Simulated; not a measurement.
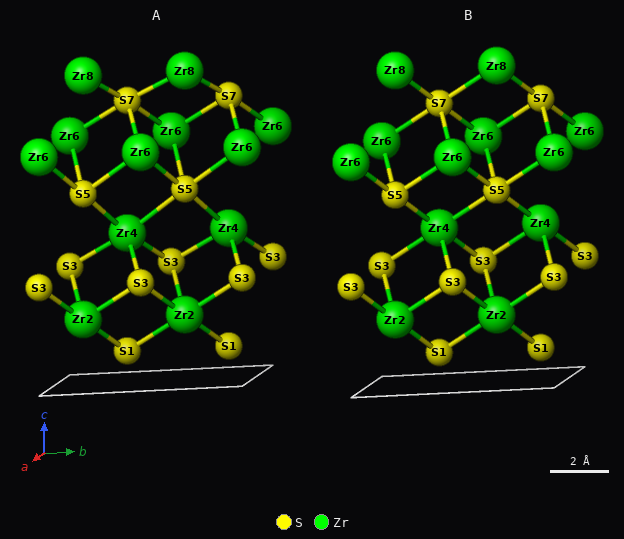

Two geometries of a slab of composition ZrS (cut from the Fm-3m phase), drawn at one scale. One is the start of a relaxation, the other its converged end. The picture is a ball-and-stick view of the 1 × 2 repeat of the cell, outlined in the plane, without the vacuum, seen slightly off an axis.

All numbers below come from DFT PBEsol, scalar-relativistic, plane waves, PAW. Settings: plane-wave cutoff 420 eV; k-point mesh 12 × 12 × 1; occupations gaussian; smearing width 0.1 eV; no spin polarisation; dipole correction; atoms relaxed in a fixed cell; force threshold 0.02 eV/Å; at most 60 steps.

**Which geometry has the lower energy?**

Structure A is the relaxed one. Case: (1 1 1) slab, atoms relaxed. The slab is the (1 1 1) face of ZrS. The largest moves relative to the layer's centre, 0.18 Å, are those of Zr4 and Zr8. Zr4 goes along the normal (−c). Largest moves by element: Zr 0.18 Å, S 0.10 Å. The lattice vectors keep their values. Some distances before and after: Zr6–Zr8 3.653 → 3.362 Å, Zr2–Zr4 3.653 → 3.499 Å, S7–Zr8 2.583 → 2.429 Å, Zr4–S5 2.583 → 2.724 Å. Bond angles that change, for instance: Zr8–S7–Zr8 90.0° → 97.5°, S7–Zr8–S7 90.0° → 97.5°, S3–Zr4–S5 180.0° → 173.1°. The energy falls by 0.485 eV per cell of the calculation in 5 accepted moves (6 points after the start). The largest force component goes from 1.5 to 0.0098 eV/Å. The line search rejected the trial step at point 2 of the run, counted from 0.

Timing: the PBEsol relaxation behind this (8 atoms in its input) took 2.4 min (wall time) on one thread (processor not recorded). The program was a development build.
